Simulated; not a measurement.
Al8BN8: several calculations on one system

### Relaxation

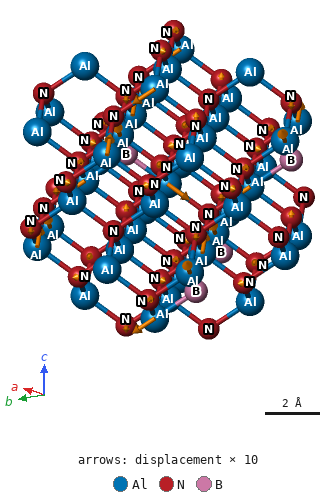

This is a relaxation of a defect cell of composition Al$_{8}$BN$_{8}$ (coarse preliminary run). The starting structure is drawn; orange arrows show the displacements, 10 times their true length.

The picture is a ball-and-stick view of the atoms within 5.8 Å of the atom that moves most (axes of the conventional cell (4 times the calculation's cell)), seen from a free direction. Lengths and directions refer to the drawn axes.

Case: B interstitial, charge +0, atoms relaxed at the host's cell.

All numbers below come from DFT PBE, scalar-relativistic, plane waves, PAW.

The input:
```yaml
crystal:
  lattice:
    - [0.0, 4.4031742003, -4.4031742003]
    - [4.4031742003, 4.4031742003, 0.0]
    - [4.4031742003, 0.0, -4.4031742003]
  atoms:
    - { symbol: Al, position: [0.0, 0.0, 0.5] }
    - { symbol: Al, position: [0.0, 0.5, 0.5], spin: 0.091 }
    - { symbol: Al, position: [0.5, 0.0, 0.5] }
    - { symbol: Al, position: [0.5, 0.5, 0.5] }
    - { symbol: Al, position: [0.0, 0.0, 1.0], spin: 0.091 }
    - { symbol: Al, position: [0.0, 0.5, 1.0], spin: 0.091 }
    - { symbol: Al, position: [0.5, 0.0, 1.0] }
    - { symbol: Al, position: [0.5, 0.5, 1.0], spin: 0.091 }
    - { symbol: "N", position: [0.125, 0.125, 0.125], spin: 0.091 }
    - { symbol: "N", position: [0.125, 0.625, 0.125] }
    - { symbol: "N", position: [0.625, 0.125, 0.125], spin: 0.091 }
    - { symbol: "N", position: [0.625, 0.625, 0.125], spin: 0.091 }
    - { symbol: "N", position: [0.125, 0.125, 0.625], spin: 0.091 }
    - { symbol: "N", position: [0.125, 0.625, 0.625], spin: 0.091 }
    - { symbol: "N", position: [0.625, 0.125, 0.625] }
    - { symbol: "N", position: [0.625, 0.625, 0.625], spin: 0.091 }
    - { symbol: B, position: [0.875, 0.375, 0.875], spin: 0.091 }
  host:
    lattice:
      - [0.0, 2.2015871002, 2.2015871002]
      - [2.2015871002, 0.0, 2.2015871002]
      - [2.2015871002, 2.2015871002, 0.0]
    atoms:
      - { symbol: Al, position: [0.0, 0.0, 0.0] }
      - { symbol: "N", position: [0.75, 0.75, 0.75] }
basis:
  ecutwfc: 420
  xc_grid: 2
kpoints:
  mp_grid: { grid: [1, 1, 1], shift: [0.0, 0.0, 0.0] }
hamiltonian:
  xc: pbe
scf:
  occupations: { method: gaussian, width: 0.01 }
output:
  forces: true
  stress: false
  eigenvalues: true
  populations: true
  charged_corrections:
    defect_position: [0.875, 0.375, 0.875]
    epsilon: [[8.6591, 0.0, 0.0], [0.0, 8.6591, 0.0], [0.0, 0.0, 8.6591]]
magnetization:
  spin_polarized: true
relax:
  adjacent_minimum: "off"
  f_tol: 0.025
  max_steps: 45
```

Launched with:
```bash
dft run input.yaml --threads 4 --pin off --max-ram 10240MiB --backend cpu --events-out ev --progress --plain --runs-dir out
```

### Which element moves most?

Aluminium: up to 0.11 Å, against 0.03 Å for nitrogen.

### What happened in the run?

Over 3 accepted moves (4 points after the start) the energy falls by 1.140 eV per cell of the calculation. Largest force component: 2.9 eV/Å at the start, 0.024 eV/Å at the end. 1 step only repeated the SCF at the same geometry. The largest moves, 0.11 Å, are those of Al2, Al5, Al6 and Al8. Al5 goes along [−1 −1 −1]. Largest moves by element: Al 0.11 Å, N 0.03 Å. B stays in place. The cell stays as it was. Among the contacts that change: Al2–B17 1.907 → 2.012 Å, Al2–N10 1.907 → 1.802 Å, Al1–N13 1.907 → 1.927 Å, Al1–N15 1.907 → 1.895 Å. Bond angles that change, for instance: Al2–N14–Al6 109.5° → 116.8°, N13–Al2–N14 109.5° → 105.6°, N10–Al2–N13 109.5° → 113.1°. The program noted that the starting moments weren't kept.

Limits of the set-up: the k-point mesh is coarse for a cell with partly filled bands; the periodic images lie only 6.2 Å apart, so the values are limited by the cell's size.

### Relaxation

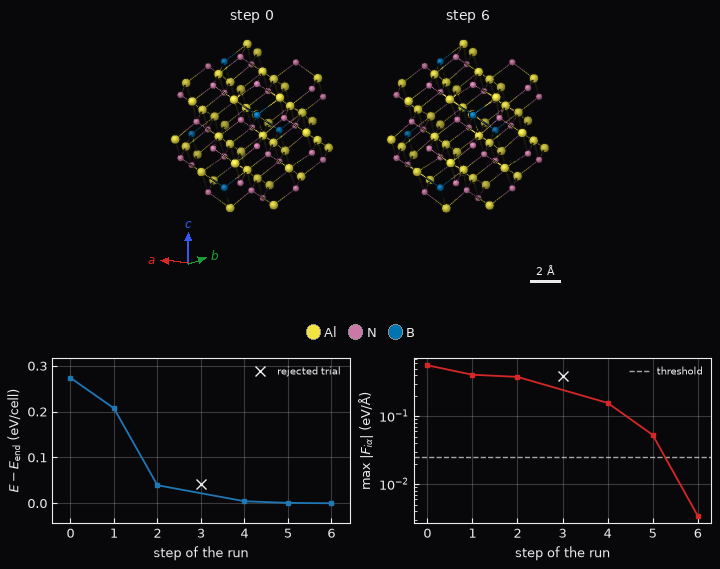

First and last geometry of a relaxation of a defect cell of composition Al$_{8}$BN$_{8}$ (cell charge +2) (coarse preliminary run), with the history of the run. A ball-and-stick model of the atoms within 5.8 Å of the atom that moves most (axes of the conventional cell (4 times the calculation's cell)), seen from a free direction. Lengths and directions refer to the drawn axes.

Case: B interstitial, charge +2, atoms relaxed at the host's cell.

Computed with an electronic-structure code, DFT PBE, scalar-relativistic, plane waves, PAW.

Input
```yaml
crystal:
  lattice:
    - [0.0, 4.4031742003, -4.4031742003]
    - [4.4031742003, 4.4031742003, 0.0]
    - [4.4031742003, 0.0, -4.4031742003]
  atoms:
    - { symbol: Al, position: [0.0013430468, -0.0004476823, 0.4995523177] }
    - { symbol: Al, position: [0.0059422774, 0.5059422774, 0.4821731677], spin: 0.091 }
    - { symbol: Al, position: [0.4995523177, -0.0004476823, 0.4995523177] }
    - { symbol: Al, position: [0.4995523177, 0.5013430468, 0.4995523177] }
    - { symbol: Al, position: [0.0059422774, -0.0178268323, 1.0059422774], spin: 0.091 }
    - { symbol: Al, position: [0.0059422774, 0.5059422774, 1.0059422774], spin: 0.091 }
    - { symbol: Al, position: [0.4995523177, -0.0004476823, 1.0013430468] }
    - { symbol: Al, position: [0.4821731677, 0.5059422774, 1.0059422774], spin: 0.091 }
    - { symbol: "N", position: [0.1213818017, 0.1286181983, 0.1213818017], spin: 0.091 }
    - { symbol: "N", position: [0.125, 0.625, 0.125] }
    - { symbol: "N", position: [0.6286181983, 0.1286181983, 0.1213818017], spin: 0.091 }
    - { symbol: "N", position: [0.6286181983, 0.6213818017, 0.1213818017], spin: 0.091 }
    - { symbol: "N", position: [0.1213818017, 0.1286181983, 0.6286181983], spin: 0.091 }
    - { symbol: "N", position: [0.1213818017, 0.6213818017, 0.6286181983], spin: 0.091 }
    - { symbol: "N", position: [0.625, 0.125, 0.625] }
    - { symbol: "N", position: [0.6286181983, 0.6213818017, 0.6286181983], spin: 0.091 }
    - { symbol: B, position: [0.875, 0.375, 0.875], spin: 0.091 }
  host:
    lattice:
      - [0.0, 2.2015871002, 2.2015871002]
      - [2.2015871002, 0.0, 2.2015871002]
      - [2.2015871002, 2.2015871002, 0.0]
    atoms:
      - { symbol: Al, position: [0.0, 0.0, 0.0] }
      - { symbol: "N", position: [0.75, 0.75, 0.75] }
total_charge: 2
basis:
  ecutwfc: 420
  xc_grid: 2
kpoints:
  mp_grid: { grid: [1, 1, 1], shift: [0.0, 0.0, 0.0] }
hamiltonian:
  xc: pbe
scf:
  occupations: { method: gaussian, width: 0.01 }
output:
  forces: true
  stress: false
  eigenvalues: true
  populations: true
  charged_corrections:
    defect_position: [0.875, 0.375, 0.875]
    epsilon: [[8.6591, 0.0, 0.0], [0.0, 8.6591, 0.0], [0.0, 0.0, 8.6591]]
magnetization:
  spin_polarized: true
relax:
  adjacent_minimum: "off"
  f_tol: 0.025
  max_steps: 45
```

Launched with:
```bash
dft run input.yaml --threads 4 --pin off --max-ram 10240MiB --backend cpu --events-out ev --progress --plain --runs-dir out
```

> Did the run converge, and what did it change?

It converged. The largest moves, 0.058 Å, are those of N9, N11, N12, N13, N14 and N16. N12 goes along −a. Largest moves by element: N 0.058 Å, Al 0.044 Å. B stays in place. The cell stays as it was. Near-neighbour distances that change, for instance: Al1–N13 1.923 → 1.971 Å, Al1–N15 1.913 → 1.869 Å, Al2–N10 1.816 → 1.790 Å, Al2–B17 1.997 → 2.023 Å. Bond angles that change, for instance: Al2–N14–Al6 116.1° → 120.5°, N13–Al2–N14 106.0° → 103.4°, N10–Al2–N13 112.8° → 115.0°. The energy falls by 0.274 eV per cell of the calculation in 5 accepted moves (6 points after the start). Largest force component: 0.56 eV/Å at the start, 0.0034 eV/Å at the end. The line search rejected the trial step at point 3 of the run, counted from 0. The run took 3.2 s on 4 threads of AMD EPYC 9R45 96-Core Processor (Zen 5), with other jobs on the host, peak memory 0.43 GiB.

```tsv
step	E − E(0), meV/atom	largest force component, eV/Å	note
0	0.00	0.5587	
1	-3.91	0.4055	
2	-13.80	0.3769	
3	-13.58	0.3884	rejected
4	-15.85	0.1563	
5	-16.06	0.0529	
6	-16.11	0.0034
```

Limits of the set-up: the periodic images lie only 6.2 Å apart, so the values are limited by the cell's size; the cell is charged, on a uniform background, and energies carry no finite-size correction.

### Defect

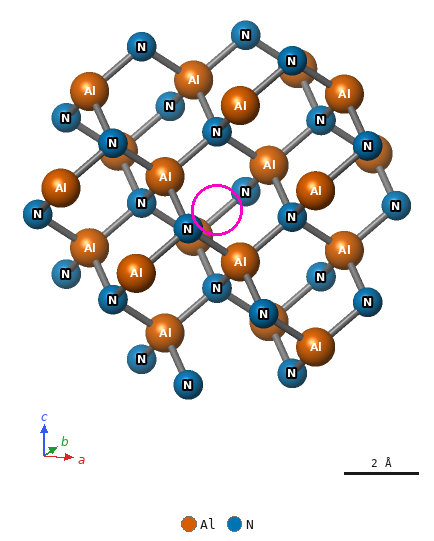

Perfect AlN. The picture is a ball-and-stick view of the atoms within 5.0 Å of one point, in a slice 5.0 Å thick across the line of sight, seen slightly off an axis.

Level of theory: DFT PBE, scalar-relativistic, plane waves, PAW. (plane-wave cutoff 420 eV; k-point mesh 1 × 1 × 1; occupations gaussian; smearing width 0.01 eV; no spin polarisation) The cell is small and the k-mesh coarse, so the numbers are rough. A uniform background neutralises the charged cell. The axes drawn are those of the host's conventional cell.

An extra boron atom is put between the host's atoms (an interstitial) at the ringed place, in charge state +1. The supercell has 16 sites, and the atoms are relaxed at the host's cell.

Predict the relaxed surroundings of the defect.

The B atom starts with 4 Al at 1.91 Å, 6 N at 2.20 Å around its place and ends with 4 Al at 2.00 Å, 6 N at 2.17 Å. Of the host's atoms, an aluminium atom moves furthest from its site, by 0.09 Å.

The relaxed defect, seen from the same direction:

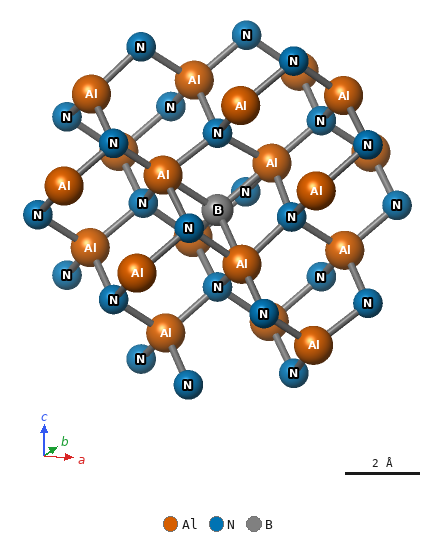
